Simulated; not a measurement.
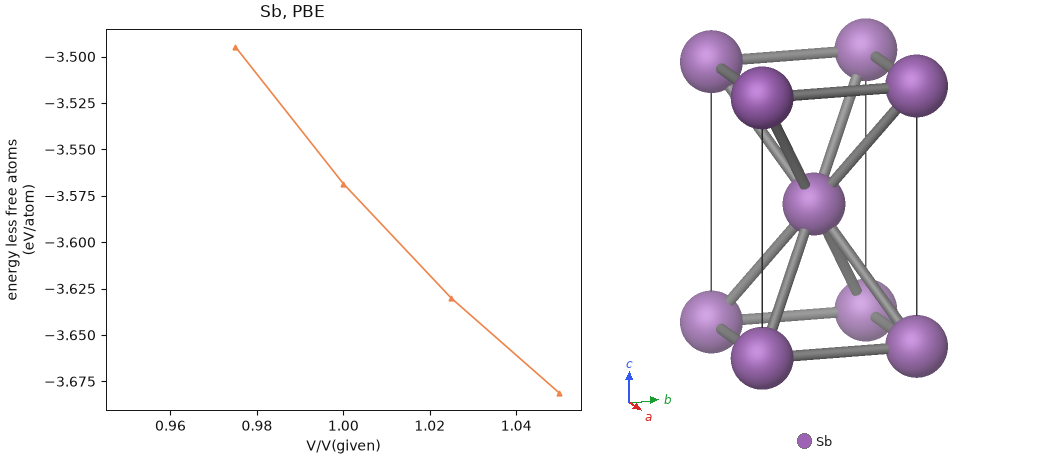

The picture above shows the energy less free atoms against V/V(given) for Sb, space group I4/mmm (No. 139). The conventional cell is drawn beside the plot.

Cell as given: a = 3.268 Å, b = 3.268 Å, c = 3.268 Å, α = 125.16°, β = 125.16°, γ = 81.27°; 1 atom.

Computed with an electronic-structure code: periodic Kohn-Sham DFT of a crystal at fixed atoms, scaled to the stated factor times the given cell, energy less spherical unpolarised free atoms. Level: PBE.

```
           setting              value
            method  all-electron LAPW
        relativity             scalar
            k mesh           19×19×19
       occupations        Fermi–Dirac
    smearing width            0.05 eV
basis error target    0.25 (meV/atom)
           nucleus           Gaussian
```

V(given) is 22.47 Å³/atom.

The point at V/V(given) 0.950 is left out of the plot. What does the calculation give there?

```csv
V/V(given),energy less free atoms (eV/atom)
0.950,-3.4073
```

Limits of the calculation: no spin-orbit coupling on heavy atoms; the volumes run don't bracket the minimum of the energy, so any equilibrium value is extrapolated; the atomic fractions, and in a volume scan the shape, are frozen while scaling, which makes layered, chain and framework solids too stiff.

Run times: 5 timed runs behind this needed 29 to 37 s of wall time each (median 34 s), on one thread of Intel Xeon Platinum 8488C (Sapphire Rapids). Launch command: `dft run input.yaml --threads 1 --pin off --max-ram 3072MiB --backend cpu --events-out ev --progress --plain --runs-dir out`. The hosts were shared, and the program was a development build.
